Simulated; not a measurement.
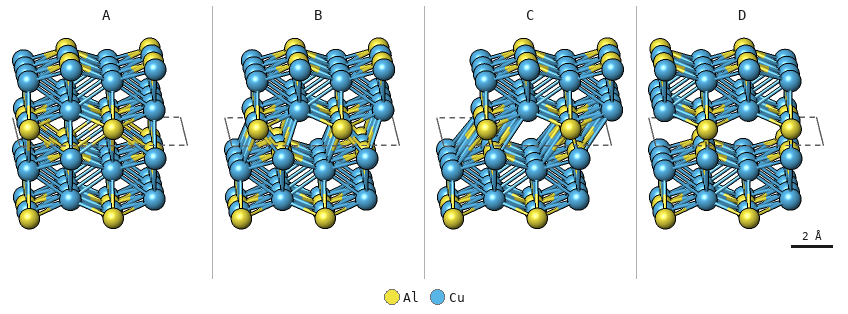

Frames of a one-coordinate scan of crystalline AlCu$_{3}$ (Pmmn). A ball-and-stick model of the layers on both sides of the dashed plane, seen from the side, nearly along that plane.

Theory: DFT PBEsol, scalar-relativistic, plane waves, PAW. Set-up: plane-wave cutoff 420 eV; k-point mesh 9 × 8 × 5; occupations gaussian; smearing width 0.15 eV; no spin polarisation. Energies (free energies at the smearing named) are counted from the relaxed crystal.

What is being scanned?

The crystal above a cut along the (0 0 1) plane of the conventional cell (between a plane of Al/Cu below and one of Al/Cu above, 1.47 Å apart) is slid rigidly by fractions of an in-plane lattice vector 4.18 Å long (a generalised stacking fault). In the frames the slip is 0.00 (A), 0.20 (B), 0.40 (C), 0.50 (D). One cut stands in each cell, which starts 8.9 Å high; nothing is relaxed, and the dashed outline marks the cut. Their energies are 0 mJ/m², 1979 mJ/m², 10466 mJ/m², 12964 mJ/m².

Timing: 6 of the runs behind this (PBEsol single point; inputs of 16 atoms) needed 1.8 to 2.4 min of wall time each (median 2.2 min), on 2 threads of Arm Neoverse V1. The hosts were shared, so the times are rough. The program was a development build.
